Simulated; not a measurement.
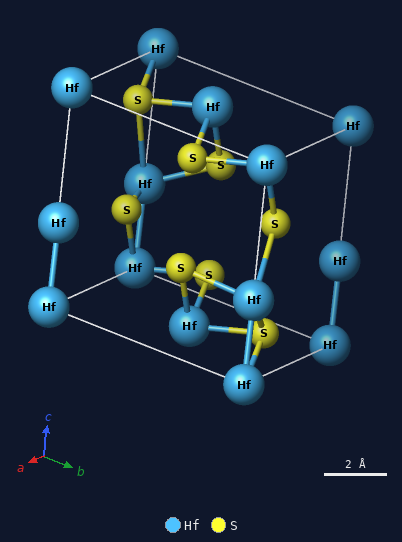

*The structure (ball-and-stick view of the cell of the calculation, seen slightly off an axis).*

Single-point calculation of Hf3S8 (charge −4)

System: Hf3S8 (defect cell, 11 atoms in the cell, total charge −4).
Method: DFT PBEsol, scalar-relativistic, plane waves, PAW, no spin polarisation.

The structure derives from a Materials Project entry. Figures and captions count atoms from 1; the log counts them from 0 in places.

**The program's output**
```
Engine: dft, x86_64-unknown-linux-gnu
Pseudopotentials: kind: paw
Pseudopotential: Hf, paw, valence charge 26, recommended cutoff 420 eV (normal), Hf.paw
Pseudopotential: S, paw, valence charge 6, recommended cutoff 420 eV (normal), S.paw
Functional definition: PBEsol
  exchange = pbesol_x
  correlation = pbesol_c
Crystal: 11 atoms, lattice volume = 265.877 Å³
Basis set: ecut = 420 eV, 5183 PW (Γ), exchange–correlation on 96×96×100 points (8 copies of the dense FFT grid, shifted against one another)
Bands: 78, of which v1, the nominal top of the filled ones, is band 65 counted from 1 (64 counted from 0)
Symmetry: 1 space group operations
Space group: P1 (ITA 1), of the structure as read, at distance tolerance 6.4e-5 Å
k-points: 36 of 64 (time reversal used)
Non-local potential: Hf, projectors of the file, l = 0: 3, l = 1: 2, l = 2: 2, l = 3: 3
Non-local potential: S, projectors of the file, l = 0: 2, l = 1: 2, l = 2: 2
PAW form: soft (Blöchl's): semilocal exchange-correlation on the pseudo side does not see the compensation charge
PAW frozen core: Hf, regenerated for the run's functional, and the local potential with it (the file was generated under x = pbe(κ = 0.804, μ = 0.2195149727645171), c = pbe(β = 0.06672455060314922))
PAW frozen core: S, regenerated for the run's functional, and the local potential with it (the file was generated under x = pbe(κ = 0.804, μ = 0.2195149727645171), c = pbe(β = 0.06672455060314922))
PAW one-centre angular grid: Hf, 590 points (default); XC on 64 Gauss nodes
PAW one-centre angular grid: S, 110 points (default); XC on 64 Gauss nodes
Initial density: superposition of atomic densities (neutral atoms scaled as one to the charged cell's electrons: chi_scale 0, normalization atom), corrected by the library's trained network
Initial wavefunctions: pseudopotential atomic-orbital guess
Functional: x = pbesol(κ = 0.804, μ = 0.12345679012345678), c = pbesol(β = 0.046)
SCF iter   1: F=—  HF=-53889.031673 eV  |F-HF|=—  |Δ(HF+E_count)|=         —  Δρ=1.44e-1  dr2=1.37e2  ethr=1.77e-3  ⟨swp⟩=6.7  Hψ=12361  notcnv=0  defer=37
preconditioner: auto → Resta (q_TF=auto, 2.422 Å⁻¹)  ε∞=6.3  [insulator: Δε(μ)=2.028 eV  Ē_g=11.060 eV  σ=0.050 eV  W_gap=1.00  n_scr=70 (ndim 8)  ℏωp=25.4 eV  f_vac=0.048  D(μ)=0.00/eV (n_scr^D=0)  ε∞_Penn≈6.3]
SCF iter   2: F=—  HF=-53856.478546 eV  |F-HF|=—  |Δ(HF+E_count)|=    3.26e1  Δρ=3.66e-2  dr2=1.43e1  ethr=1.77e-3  ⟨swp⟩=4.9  Hψ=8274  notcnv=0  defer=214
SCF iter   3: F=—  HF=-53850.587148 eV  |F-HF|=—  |Δ(HF+E_count)|=    5.89e0  Δρ=2.35e-2  dr2=2.28e0  ethr=1.77e-3  ⟨swp⟩=5.1  Hψ=7513  notcnv=0  defer=215
SCF iter   4: F=—  HF=-53849.762256 eV  |F-HF|=—  |Δ(HF+E_count)|=   8.25e-1  Δρ=1.25e-2  dr2=6.51e-1  ethr=1.75e-3  ⟨swp⟩=3.6  Hψ=6110  notcnv=0  defer=214
SCF iter   5: F=—  HF=-53850.082283 eV  |F-HF|=—  |Δ(HF+E_count)|=   3.20e-1  Δρ=1.07e-2  dr2=1.08e0  ethr=5.01e-4  ⟨swp⟩=4.8  Hψ=5824  notcnv=0  defer=214
SCF iter   6: F=—  HF=-53849.900704 eV  |F-HF|=—  |Δ(HF+E_count)|=   1.82e-1  Δρ=4.98e-3  dr2=2.29e-1  ethr=5.01e-4  ⟨swp⟩=3.0  Hψ=4751  notcnv=0  defer=214
SCF iter   7: F=—  HF=-53849.891477 eV  |F-HF|=—  |Δ(HF+E_count)|=   9.23e-3  Δρ=3.97e-3  dr2=1.23e-1  ethr=1.76e-4  ⟨swp⟩=5.1  Hψ=5231  notcnv=0  defer=216
SCF iter   8: F=—  HF=-53849.870049 eV  |F-HF|=—  |Δ(HF+E_count)|=   2.14e-2  Δρ=1.64e-3  dr2=1.97e-2  ethr=9.46e-5  ⟨swp⟩=2.2  Hψ=4597  notcnv=0  defer=215
SCF iter   9: F=—  HF=-53849.867834 eV  |F-HF|=—  |Δ(HF+E_count)|=   2.21e-3  Δρ=4.22e-4  dr2=9.58e-4  ethr=1.52e-5  ⟨swp⟩=2.2  Hψ=4628  notcnv=0  defer=215
SCF iter  10: F=—  HF=-53849.867995 eV  |F-HF|=—  |Δ(HF+E_count)|=   1.61e-4  Δρ=1.87e-4  dr2=1.36e-4  ethr=7.37e-7  ⟨swp⟩=2.0  Hψ=4976  notcnv=0  defer=215
SCF iter  11: F=—  HF=-53849.867933 eV  |F-HF|=—  |Δ(HF+E_count)|=   6.25e-5  Δρ=7.87e-5  dr2=2.22e-5  ethr=1.04e-7  ⟨swp⟩=2.0  Hψ=4932  notcnv=0  defer=215
SCF iter  12: F=—  HF=-53849.867774 eV  |F-HF|=—  |Δ(HF+E_count)|=   1.59e-4  Δρ=3.42e-5  dr2=6.86e-6  ethr=1.71e-8  ⟨swp⟩=2.0  Hψ=4964  notcnv=0  defer=215
SCF iter  13: F=—  HF=-53849.867775 eV  |F-HF|=—  |Δ(HF+E_count)|=   1.17e-6  Δρ=1.75e-5  dr2=1.49e-6  ethr=5.28e-9  ⟨swp⟩=2.0  Hψ=4241  notcnv=0  defer=215
SCF iter  14: F=—  HF=-53849.867776 eV  |F-HF|=—  |Δ(HF+E_count)|=   9.32e-7  Δρ=8.49e-6  dr2=3.13e-7  ethr=1.15e-9  ⟨swp⟩=2.0  Hψ=4933  notcnv=0  defer=215
SCF iter  15: F=-53849.867776 eV  HF=-53849.867776 eV  |F-HF|=8.20e-9  |Δ(HF+E_count)|=   3.40e-8  Δρ=2.75e-6  dr2=3.60e-8  ethr=7.69e-11  ⟨swp⟩=19.7  Hψ=25230  notcnv=0
SCF 1 converged in 15 iterations: F = -53849.867776 eV  dr2 = 3.60e-8
  greatest PAW one-centre occupation: 0.998 electrons in one spin orbital (limit 2), on the Hf atom at site 1 (counted from 0), in its partial waves of l = 3
```

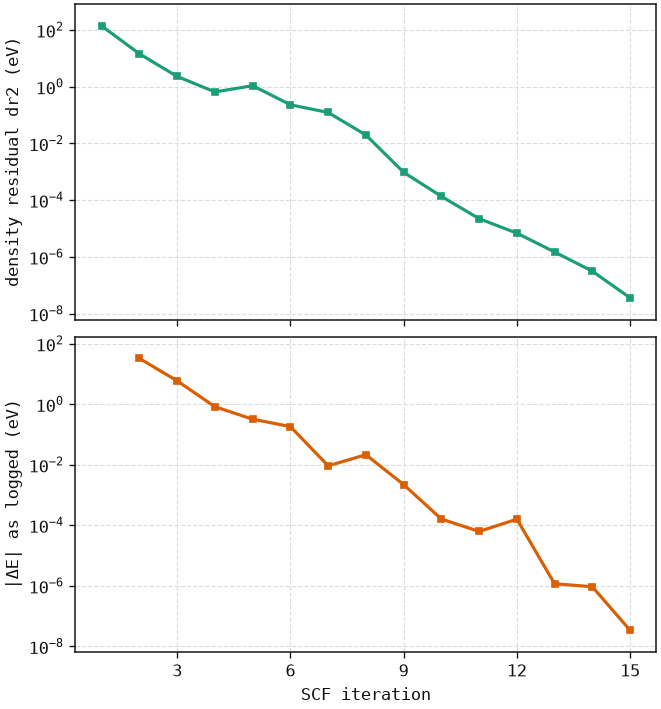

*Convergence of the self-consistent field: density residual dr2 and size of the energy change against the SCF iteration.*

The residual falls almost steadily, with no more than small rises.

```
SCF converged after 15 iterations
Free energy (F): -53849.867776 eV
Harris-Foulkes:  -53849.867776 eV  (|F-HF|=8.20e-9)
Internal energy: -53849.866483 eV  (E = F + TS)
E sigma→0 (E₀):  -53849.867130 eV
Entropy (-TS):   -0.001293 eV (-0.118 meV/atom)
Fermi energy:    7.686931 eV
--- Per-component energies (eV) ---
  E_band       = -783.421583
  E_kinetic    = 2195.141449
  E_local      = -27471.365277  (includes V_loc(G=0)·N_el)
  E_nonlocal   = -3475.887851
  E_hartree    = 12658.167864
  E_xc         = -1703.349793
  E_vxc        = -1550.004148  (∫ρ·V_xc dr)
  E_paw        = -25104.398954  (= ΣΔE_a)
  E_vpaw       = 4202.365457  (= ΣTr[D̂ρ^β])
  E_aug_tail   = 0.000009  (compensation charges beyond the density's cutoff)
  E_ewald      = -10952.422798
  E_core_change = 4.248869  (= ΣΔE_core)
  E_smearing   = -0.001293  (= −TS)
  E_closure    = 0.000000  (closes the sum)
  E_deformation_potential = -55.375900  (in the stress; not in F)
  Σ components = -53849.867776   (vs F -53849.867776, Δ=0.00e0)
--- Forces (eV/Å), atoms counted from 1 ---
  atom   1  Hf    15.06212056     0.46980499     0.37893150
  atom   2  Hf    -0.16944921    -1.68236017    -0.95778647
  atom   3  Hf    -5.91931412    -0.52760917     0.61981404
  atom   4  S     -1.05240859     0.94086364     1.20365790
  atom   5  S     -4.80281354     4.23682101    -6.34968685
  atom   6  S      0.57700851     0.44931859     0.72484719
  atom   7  S      0.16711830     0.33549483     0.36726828
  atom   8  S     -0.41449626    -0.21256707    -0.61988937
  atom   9  S     -4.33561391    -3.98788196     6.14878457
  atom  10  S      0.04312126    -0.65631817    -0.79194133
  atom  11  S      0.84478838     0.63450167    -0.72406805
  max |Σ_I F_I| component: 6.86e-5 eV/Å
--- Stress (GPa, compression-positive) ---
        2.943210      -0.032593       1.276801
       -0.032593      -1.929234      -9.040615
        1.276801      -9.040615       4.191654
  P = ⅓ Tr σ = 1.7352 GPa (17.352 kbar)
--- Band table (eV; the first three rows and the last of 36) ---
  k-point 0: bands = ["-54.8575", "-54.7694", "-54.3600", "-23.9598", "-23.8037", "-23.6597", "-23.5173", "-23.4830", "-23.4505", "-23.3926", "-23.0458", "-23.0053", "-6.6669", "-5.3600", "-5.0316", "-4.8117", "-4.7867", "-4.7602", "-4.7529", "-4.7453", "-4.7284", "-4.7172", "-4.6833", "-4.6800", "-4.6595", "-4.6560", "-4.6524", "-4.6291", "-4.5965", "-4.3704", "-4.2309", "-4.2180", "-4.2089", "-4.1802", "-4.1722", "-4.1111", "-4.0352", "-3.9807", "-3.7915", "-3.6814", "-3.2981", "1.6377", "1.7370", "1.9986", "2.8389", "3.0636", "3.4699", "3.8425", "4.2231", "4.2294", "4.3583", "4.5100", "4.6776", "5.1334", "5.1636", "5.6101", "5.7778", "5.8928", "6.3102", "6.5058", "6.6062", "6.9393", "7.3367", "7.3923", "7.6356", "8.0957", "8.4050", "8.5989", "10.0000", "10.1015", "10.4543", "10.7174", "10.9657", "11.2358", "11.3966", "11.5142", "12.4522", "12.5452"]
  k-point 1: bands = ["-54.8575", "-54.7694", "-54.3600", "-23.9556", "-23.8022", "-23.6617", "-23.5169", "-23.4819", "-23.4513", "-23.3926", "-23.0495", "-23.0071", "-6.6148", "-5.3432", "-5.0586", "-4.8128", "-4.7887", "-4.7578", "-4.7505", "-4.7449", "-4.7292", "-4.7182", "-4.6807", "-4.6704", "-4.6598", "-4.6549", "-4.6522", "-4.6290", "-4.6004", "-4.3879", "-4.2339", "-4.2216", "-4.2116", "-4.1802", "-4.1771", "-4.1248", "-4.0385", "-4.0028", "-3.8046", "-3.7288", "-3.3099", "1.7682", "1.8971", "2.2536", "2.9874", "3.0925", "3.5126", "3.8760", "4.0895", "4.2514", "4.3484", "4.4435", "4.8912", "4.9636", "5.1685", "5.4576", "5.6088", "5.7738", "6.1080", "6.2558", "6.4016", "6.7067", "7.0339", "7.3443", "7.6437", "7.9963", "8.1949", "8.7532", "10.0727", "10.2432", "10.5279", "10.7396", "10.9355", "11.2650", "11.5359", "11.8808", "12.5198", "12.8607"]
  k-point 2: bands = ["-54.8575", "-54.7694", "-54.3600", "-23.9514", "-23.8006", "-23.6637", "-23.5166", "-23.4807", "-23.4522", "-23.3926", "-23.0532", "-23.0089", "-6.5589", "-5.3197", "-5.0966", "-4.8142", "-4.7902", "-4.7570", "-4.7485", "-4.7441", "-4.7304", "-4.7191", "-4.6806", "-4.6628", "-4.6603", "-4.6532", "-4.6423", "-4.6292", "-4.6055", "-4.4072", "-4.2419", "-4.2236", "-4.2177", "-4.1826", "-4.1800", "-4.1369", "-4.0659", "-3.9757", "-3.9035", "-3.7055", "-3.3218", "1.8964", "2.0604", "2.5459", "3.1748", "3.2926", "3.4673", "3.8230", "3.9663", "4.2502", "4.4220", "4.5168", "4.7526", "4.8683", "5.0473", "5.2939", "5.5344", "5.7449", "5.8463", "6.0057", "6.2557", "6.3086", "7.0562", "7.1864", "7.6349", "7.8209", "8.2068", "8.8943", "10.1130", "10.2715", "10.5094", "10.7792", "10.9756", "11.2866", "11.7249", "12.0063", "12.5863", "12.7919"]
  k-point 35: bands = ["-54.8575", "-54.7694", "-54.3600", "-23.9514", "-23.8007", "-23.6637", "-23.5166", "-23.4808", "-23.4521", "-23.3926", "-23.0532", "-23.0089", "-6.4748", "-5.3651", "-5.0373", "-4.8210", "-4.7881", "-4.7563", "-4.7471", "-4.7382", "-4.7315", "-4.7190", "-4.6809", "-4.6652", "-4.6598", "-4.6532", "-4.6302", "-4.6095", "-4.5981", "-4.3514", "-4.2702", "-4.2262", "-4.2109", "-4.1912", "-4.1799", "-4.1278", "-4.0671", "-4.0323", "-3.9585", "-3.9131", "-3.3058", "1.8207", "2.1217", "2.6181", "3.2356", "3.4615", "3.7617", "3.9186", "4.0567", "4.1958", "4.4123", "4.4805", "4.7388", "4.8687", "4.9838", "5.3983", "5.4823", "5.7828", "5.9663", "6.1115", "6.2085", "6.2720", "6.4731", "6.9141", "7.4258", "7.7016", "8.2739", "9.1347", "10.1902", "10.4302", "10.5727", "10.7840", "10.9221", "11.4876", "11.8661", "12.0453", "12.3083", "12.5216"]
```

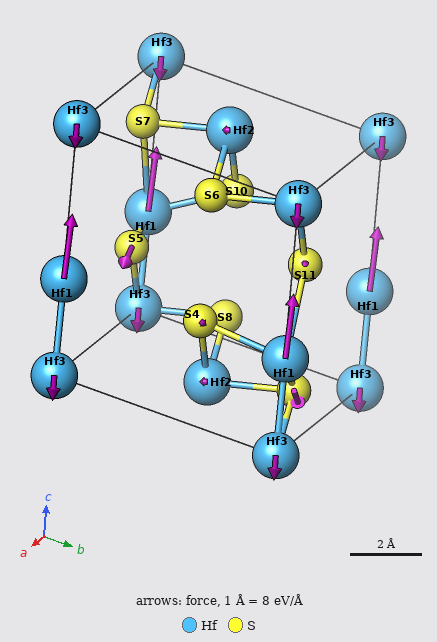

*Forces on the atoms as pink arrows (ball-and-stick view of the cell of the calculation, seen slightly off an axis; atoms are numbered from 1 in the order of the input); the smallest are left out.*

The largest act on Hf1 (15.07 eV/Å); S5 (9.02 eV/Å); S9 (8.52 eV/Å); Hf3 (5.98 eV/Å). The geometry is not a stationary point of this energy.

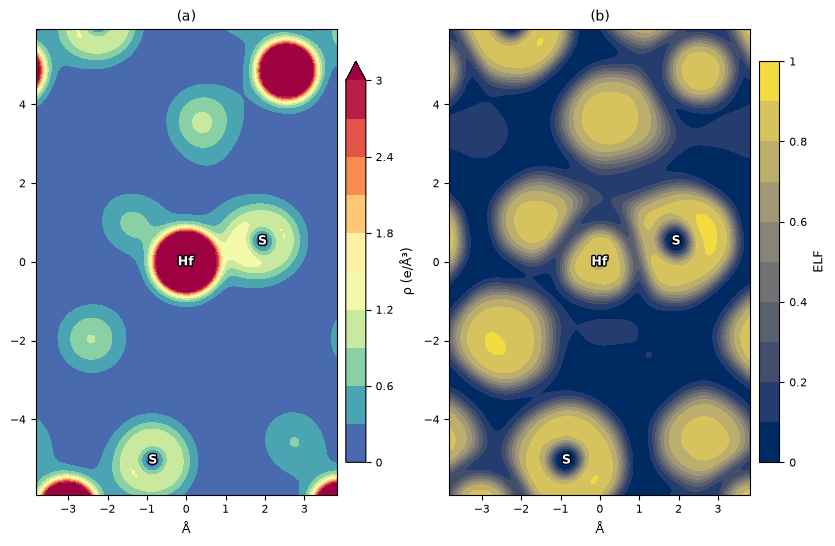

*(a) valence pseudo-density; (b) ELF on the (011) plane of the calculation cell.*

The section cuts through Hf and S sites. Hf–S (2.01 Å): ρ is about 1.4 e/Å³ halfway; the ELF is about 0.45 at the midpoint. Away from the nuclei the density in this plane falls to 0.02 e/Å³ at its lowest. The strong features right at Hf lie inside the PAW spheres (semicore, d or f shells) and say nothing about bonding. The plotted fields are those of the smooth pseudo-waves, so they aren't physical inside the PAW spheres.

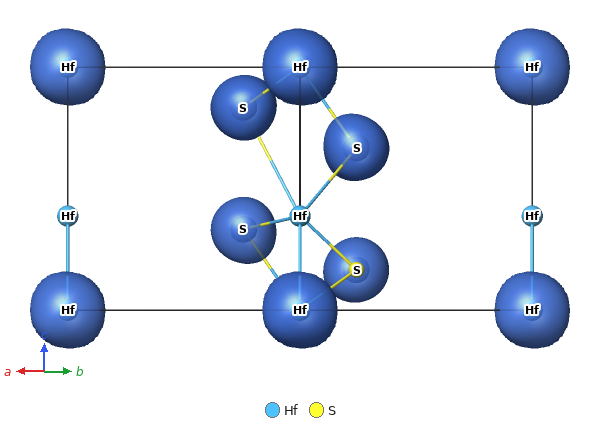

*Isosurface of the valence electron density at 0.8 e/Å³ (blue), seen along [110]. Sticks mark near contacts. The outline is the calculation cell.*

At this value the density breaks into separate islands; it holds about 65 % of the electrons treated as valence (semicore included). It is pinched off along the Hf–Hf (2.76 Å) contacts. On the grid the lowest density along these lines, outside the cores, is 1.3 e/Å³ (Hf–S, 2.01 Å) and 0.33 e/Å³ (Hf–Hf, 2.76 Å).

The run was set up as follows.

**Input file**
```yaml
crystal:
  lattice:
    - [-1.7964133763, 3.1114792391, -5.9458943926]
    - [-1.7964133763, 3.1114792391, 5.9458943926]
    - [7.185653505, 0.0, 0.0]
  atoms:
    - { symbol: Hf, position: [0.0062566551, 0.0062566551, 0.3875133102] }
    - { symbol: Hf, position: [0.5, 0.5, 0.0] }
    - { symbol: Hf, position: [0.0, 0.0, 0.0] }
    - { symbol: S, position: [0.7885426398, 0.5447906936, 0.3333333333] }
    - { symbol: S, position: [0.2885426398, 0.0447906936, 0.3333333333] }
    - { symbol: S, position: [0.7885426398, 0.5447906936, 0.8333333333] }
    - { symbol: S, position: [0.2885426398, 0.0447906936, 0.8333333333] }
    - { symbol: S, position: [0.2114573602, 0.4552093064, 0.1666666667] }
    - { symbol: S, position: [0.7114573602, 0.9552093064, 0.1666666667] }
    - { symbol: S, position: [0.2114573602, 0.4552093064, 0.6666666667] }
    - { symbol: S, position: [0.7114573602, 0.9552093064, 0.6666666667] }
total_charge: -4
basis:
  ecutwfc: 420
kpoints:
  mp_grid: { grid: [4, 4, 4] }
hamiltonian:
  xc: pbesol
scf:
  occupations: { method: gaussian, width: 0.05 }
output:
  forces: true
  stress: true
  eigenvalues: true
  write_density: true
  write_potential: true
  elf: true
  volumetric_format: npy
```

Command:
```bash
dft run input.yaml --threads 4 --pin off --max-ram 8192MiB --backend cpu --events-out ev --progress --plain --runs-dir out
```

**Summary**

- outcome: converged
- electrons treated: 130
- free energy: −53849.8678 eV
- Fermi energy: 7.687 eV
- gap on the k-point mesh: 0.06 eV
- pressure: 1.74 GPa
- largest force (length of the vector): 15.074 eV/Å
- hardware: 4 threads of Intel Xeon (Sapphire Rapids), 64 GiB of memory available, shared host
- wall time: 22 s (CPU time 84 s)
- peak memory: 1.1 GiB

**Notes**

Spin–orbit coupling is left out, which matters for Hf.
